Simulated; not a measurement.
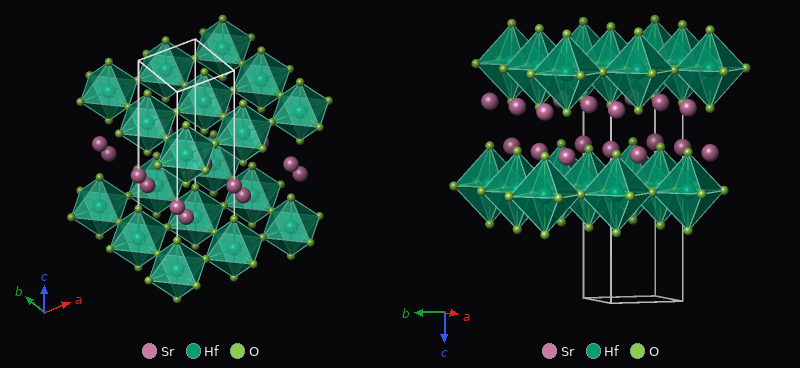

Polyhedra are drawn about Hf (bonds: Hf–O below 2.4 Å); other atoms are plain spheres. Two views of the same piece.

Sr₂HfO₄ (space group I4/mmm, No. 139). Coordinates: the input geometry of an electronic-structure calculation (not necessarily at equilibrium).

### What figure surrounds each Hf atom, and what does it share with the other drawn polyhedra?

Hf: HfO6 octahedron, sharing corners with four neighbours.

### How do these polyhedra hang together as a whole?

They form layers of corner-sharing octahedra parallel to (001). Their corner atoms also have Sr as close neighbours (those links are not drawn).

Timing: the PBE single point behind this took 7.9 s on 2 threads of Intel Xeon Platinum 8488C (Sapphire Rapids). Shared host; development build.
